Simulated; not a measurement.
# Energy of Ni2Si along a shift of atoms along one path

System: Ni2Si (6 atoms in the cell).
Method: DFT PBEsol, scalar-relativistic, plane waves, PAW, no spin polarisation.

The 7 runs differ only in the geometry, by a shift of atoms along one path in a fixed cell. The shift s is measured from run 4: Ni4 moves along the Cartesian direction (0.00, 0.00, −1.00), and Ni3, Ni5 and Ni6 with it in fixed proportion. The structure derives from an entry of the Crystallography Open Database.

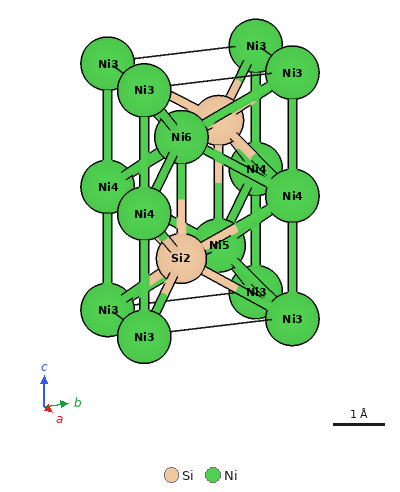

Figure 1. The structure of run 4 (ball-and-stick view of the cell of the calculation, seen slightly off an axis; atoms are numbered from 1 in the order of the input).

**Input of run 4**
```yaml
crystal:
  lattice:
    - [3.8684636537, 0.0, 0.0]
    - [-1.9342318269, 3.3501877977, 0.0]
    - [0.0, 0.0, 4.9169852589]
  atoms:
    - { symbol: Si, position: [0.3333333333, 0.6666666667, 0.75] }
    - { symbol: Si, position: [0.6666666667, 0.3333333333, 0.25] }
    - { symbol: Ni, position: [0.0, 0.0, -0.0076266245] }
    - { symbol: Ni, position: [0.0, 0.0, 0.4923733755] }
    - { symbol: Ni, position: [0.3333333333, 0.6666666667, 0.2423733755] }
    - { symbol: Ni, position: [0.6666666667, 0.3333333333, 0.7423733755] }
basis:
  ecutwfc: 420
kpoints:
  mp_grid: { grid: [12, 12, 10] }
hamiltonian:
  xc: pbesol
scf:
  occupations: { method: gaussian, width: 0.15 }
output:
  forces: true
  stress: true
  eigenvalues: true
```

Command:
```bash
dft run input.yaml --threads 1 --pin off --max-ram 2560MiB --backend cpu --events-out ev --progress --plain --runs-dir out
```

Lattice vectors (Å) and fractional positions of run 4:
```
   3.868464    0.000000    0.000000
  -1.934232    3.350188    0.000000
   0.000000    0.000000    4.916985
Si  0.333333  0.666667  0.750000
Si  0.666667  0.333333  0.250000
Ni  0.000000  0.000000 -0.007627
Ni  0.000000  0.000000  0.492373
Ni  0.333333  0.666667  0.242373
Ni  0.666667  0.333333  0.742373
```

Run 6 differs from it as follows:
```diff
-    - { symbol: Ni, position: [0.0, 0.0, -0.0076266245] }
-    - { symbol: Ni, position: [0.0, 0.0, 0.4923733755] }
-    - { symbol: Ni, position: [0.3333333333, 0.6666666667, 0.2423733755] }
-    - { symbol: Ni, position: [0.6666666667, 0.3333333333, 0.7423733755] }
+    - { symbol: Ni, position: [0.0, 0.0, -0.0152532489] }
+    - { symbol: Ni, position: [0.0, 0.0, 0.4847467511] }
+    - { symbol: Ni, position: [0.3333333333, 0.6666666667, 0.2347467511] }
+    - { symbol: Ni, position: [0.6666666667, 0.3333333333, 0.7347467511] }
```

**Results, with one run withheld**

| run | shift s of Ni4 (Å) | free energy per atom, from the lowest run given (meV) | pressure (GPa) | force along the path (eV/Å) |
| --- | --- | --- | --- | --- |
| 1 | −0.1375 | 4.50 | 0.50 | 0.571 |
| 2 | −0.0250 | 0.00 | 0.03 | −0.066 |
| 3 | −0.0125 | 0.21 | 0.05 | −0.132 |
| 4 | 0.0000 | 0.55 | 0.09 | −0.199 |
| 5 | 0.0250 | 1.67 | 0.21 | −0.339 |
| 6 | 0.0375 | ? | ? | ? |
| 7 | 0.0500 | 3.39 | 0.39 | −0.490 |

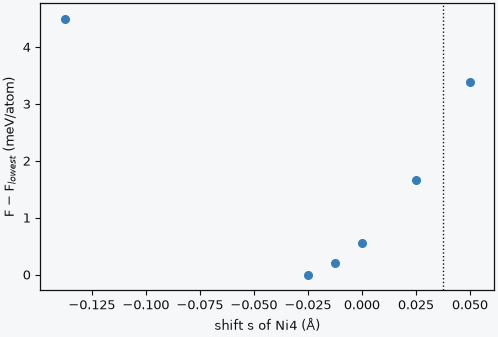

Figure 2. Free energy per atom of the runs given; the dotted line marks run 6.

What should run 6 give?

A cubic polynomial in the coordinate, fitted to the 6 runs given, misses them by at most 0.01 meV per atom. With x = s + 0.0167, it reads F = 0.12123 + 17.889 x + 459.81 x² + 96.547 x³ (meV per atom). At run 6 it gives 2.46 meV per atom, and the run itself gives 2.45. The slope of the fit gives a force −dF/ds of −0.411 eV/Å along the path (summed over the atoms that move), and the printed forces give −0.413 eV/Å. The fit has its minimum at s = −0.0363 Å.

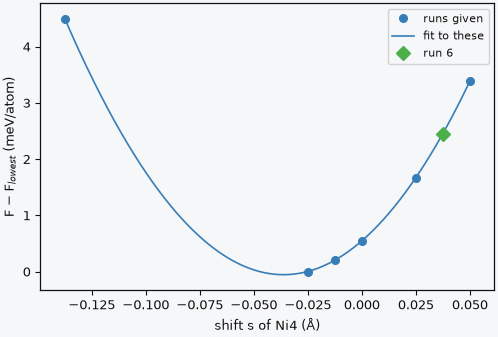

Figure 3. The fit and the withheld run.

**Output, shortened to warnings, some set-up lines, iterations and results (run 6)**
```
Basis set: ecut = 420 eV, 1253 PW (Γ), exchange–correlation on 54×54×72 points (8 copies of the dense FFT grid, shifted against one another)
Symmetry: 12 space group operations
k-points: 114 of 1440 (time reversal used)
Initial density: superposition of atomic densities (neutral atoms: chi_scale 0, normalization atom), corrected by the library's trained network
[...]
SCF iter   1: F=—  HF=-24466.376699 eV  |F-HF|=—  |Δ(HF+E_count)|=         —  Δρ=2.09e-2  dr2=1.46e-1  ethr=1.77e-3  ⟨swp⟩=5.8  Hψ=19874  notcnv=0
SCF iter   2: F=—  HF=-24466.353003 eV  |F-HF|=—  |Δ(HF+E_count)|=   2.37e-2  Δρ=4.72e-3  dr2=8.07e-3  ethr=1.83e-4  ⟨swp⟩=2.4  Hψ=9894  notcnv=0  defer=227
SCF iter   3: F=—  HF=-24466.351728 eV  |F-HF|=—  |Δ(HF+E_count)|=   1.28e-3  Δρ=1.60e-3  dr2=1.12e-3  ethr=1.01e-5  ⟨swp⟩=1.6  Hψ=5781  notcnv=0  defer=227
SCF iter   4: F=—  HF=-24466.351420 eV  |F-HF|=—  |Δ(HF+E_count)|=   3.08e-4  Δρ=3.96e-4  dr2=9.05e-5  ethr=1.40e-6  ⟨swp⟩=2.0  Hψ=7759  notcnv=0  defer=227
SCF iter   5: F=—  HF=-24466.351404 eV  |F-HF|=—  |Δ(HF+E_count)|=   1.54e-5  Δρ=1.25e-4  dr2=1.07e-5  ethr=1.13e-7  ⟨swp⟩=2.0  Hψ=6558  notcnv=0  defer=227
SCF iter   6: F=—  HF=-24466.351403 eV  |F-HF|=—  |Δ(HF+E_count)|=   1.83e-6  Δρ=4.10e-5  dr2=6.43e-7  ethr=1.33e-8  ⟨swp⟩=2.0  Hψ=7908  notcnv=0  defer=227
SCF iter   7: F=-24466.351402 eV  HF=-24466.351402 eV  |F-HF|=4.86e-8  |Δ(HF+E_count)|=   1.33e-7  Δρ=1.20e-5  dr2=5.51e-8  ethr=1.25e-10  ⟨swp⟩=9.1  Hψ=24842  notcnv=0
SCF 1 converged in 7 iterations: F = -24466.351402 eV  dr2 = 5.51e-8
SCF converged after 7 iterations
Free energy (F): -24466.351402 eV
Harris-Foulkes:  -24466.351402 eV  (|F-HF|=4.86e-8)
Internal energy: -24466.311741 eV  (E = F + TS)
E sigma→0 (E₀):  -24466.331572 eV
Entropy (-TS):   -0.039661 eV (-6.610 meV/atom)
Fermi energy:    17.652264 eV
--- Per-component energies (eV) ---
  E_band       = -1107.158315
  E_kinetic    = 1233.219167
  E_local      = -15778.372621  (includes V_loc(G=0)·N_el)
  E_nonlocal   = 2601.529237
  E_hartree    = 6745.541865
  E_xc         = -455.400523
  E_vxc        = -541.814170  (∫ρ·V_xc dr)
  E_paw        = -7384.983251  (= ΣΔE_a)
  E_vpaw       = -2112.809121  (= ΣTr[D̂ρ^β])
  E_aug_tail   = 0.001927  (compensation charges beyond the density's cutoff)
  E_ewald      = -11428.699820
  E_core_change = 0.852277  (= ΣΔE_core)
  E_smearing   = -0.039661  (= −TS)
  E_closure    = -0.000000  (closes the sum)
  Σ components = -24466.351402   (vs F -24466.351402, Δ=0.00e0)
--- Forces (eV/Å), atoms counted from 1 ---
  atom   1  Si    -0.00000000     0.00000000    -0.20659880
  atom   2  Si     0.00000000    -0.00000000    -0.20659880
  atom   3  Ni     0.00000000    -0.00000000     0.10312907
  atom   4  Ni    -0.00000000     0.00000000     0.10312907
  atom   5  Ni    -0.00000000     0.00000000     0.10347216
  atom   6  Ni     0.00000000    -0.00000000     0.10347216
  max |Σ_I F_I| component: 4.85e-6 eV/Å
--- Stress (GPa, compression-positive) ---
        0.030649       0.000000       0.000000
        0.000000       0.030649       0.000000
        0.000000       0.000000       0.805269
  P = ⅓ Tr σ = 0.2889 GPa (2.889 kbar)
```

Notes: The run has no spin polarisation, so a magnetic state may lie lower.

Timing: 7 timed runs behind this (PBEsol single point; inputs of 6 atoms) took 26 to 27 s of wall time each (median 26 s), on one thread of Arm Neoverse V2. The hosts were shared with other jobs. The program was a development build.
